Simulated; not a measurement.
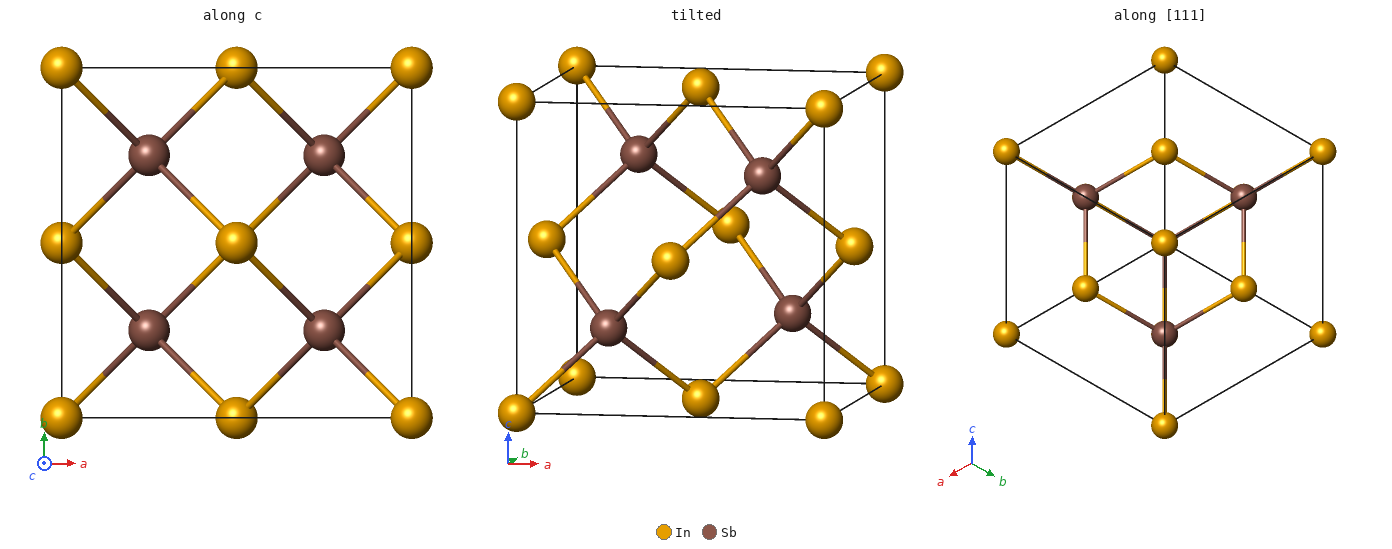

The image is a ball-and-stick drawing of a crystal, viewed along the c axis, slightly off an axis and along [111]. The edges of the conventional unit cell are marked.

In words:

It has the composition InSb. Space group F-43m (No. 216), lattice face-centred cubic. In terms of structure types, this is zinc blende (sphalerite type). Atoms per cell: 8 (4 In, 4 Sb). Each In atom has four Sb in a tetrahedral arrangement around it. Sb is linked to four In in a tetrahedral arrangement. The bonds build a three-dimensional framework.

The structure comes from a structure as deposited in the Crystallography Open Database. The cell was then strained or its atoms displaced on purpose. It was run through an electronic-structure code as a DFT input.

At this level of theory the cell isn't at rest (compressed, at 4 GPa), so its distances can differ from those at equilibrium, the more so the softer the solid.

Run time: a run of the calculation behind this (2 atoms in its input) took 5 s (wall time) on one thread of Intel Xeon Platinum 8488C (Sapphire Rapids), with a peak memory of 0.49 GiB. The host was shared, so the time is rough. The program was a development build.
